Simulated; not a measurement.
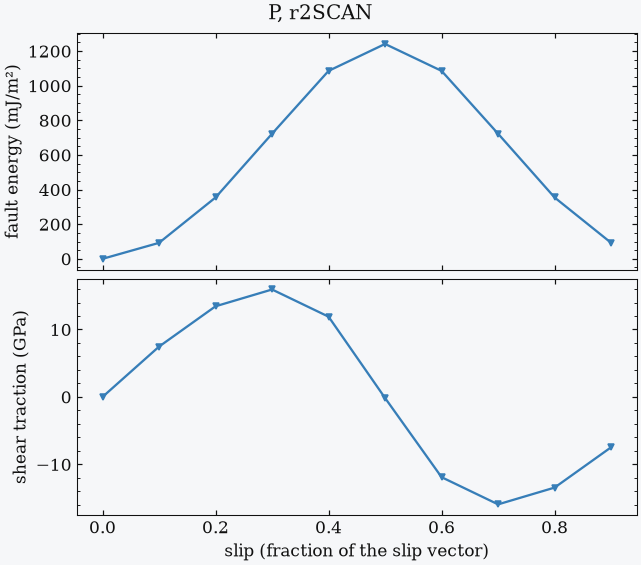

The picture above shows the fault energy and shear traction against slip for P, space group P4/mmm (No. 123).

Structure:
```
CELL_PARAMETERS angstrom
-2.44927 0.00000 -0.00535
0.00000 -2.44951 0.00000
-0.01962 0.00000 9.64780
ATOMIC_POSITIONS crystal
P 0.00000 0.00000 0.62519
P 0.00000 0.00000 0.12519
P 0.00000 0.00000 0.87481
P 0.00000 0.00000 0.37481
```

Method: rigid slide of a crystal across a plane by tilting cell vector c, one fault a cell, unrelaxed, by plane-wave density functional theory with PAW datasets, free energies less that of the undisturbed cell; scalar-relativistic. Level: r2SCAN, no spin polarisation.

| setting | value |
| --- | --- |
| wave cutoff | 500 eV |
| k mesh | 24×24×6 |
| occupations | Gaussian |
| smearing width | 0.15 eV |
| k shift | (0, 0, 0) (mesh steps) |
| start | relaxed |
| height of the cut | 0 (fraction of cell vector c) |
| slip vector | (0, 1) (multiples of cell vectors a and b) |

The points at slip 0.6, 0.7, 0.8 and 0.9 follow from computed ones by symmetry.

Q: How high is the barrier to slip, and is there a metastable fault?

A: The highest fault energy among the points, the barrier to rigid slip along this vector, is 1240 mJ/m² at slip 0.5; no local minimum, hence no metastable fault, shows among the points.

Q: Read off the course of the shear traction.

A: It goes from 0.00 GPa at slip 0.0 to −7.46 GPa at 0.9, not monotonically, with a high of 15.93 GPa at 0.3 and a low of −15.93 GPa at 0.7.

Q: What does the calculation give for the spacing at cut?

A: 2.42 Å.

Time and hardware: 6 of the runs behind this (r2SCAN single point; inputs of 4 atoms) needed 15 to 31 s of wall time each (median 31 s), on 2 threads of AMD EPYC 9R45 (Zen 5). Launch command: `dft run input.yaml --threads 2 --pin off --max-ram 5120MiB --backend cpu --events-out ev --progress --plain --runs-dir out`. The hosts were shared, so the times are rough. The program was a development build.
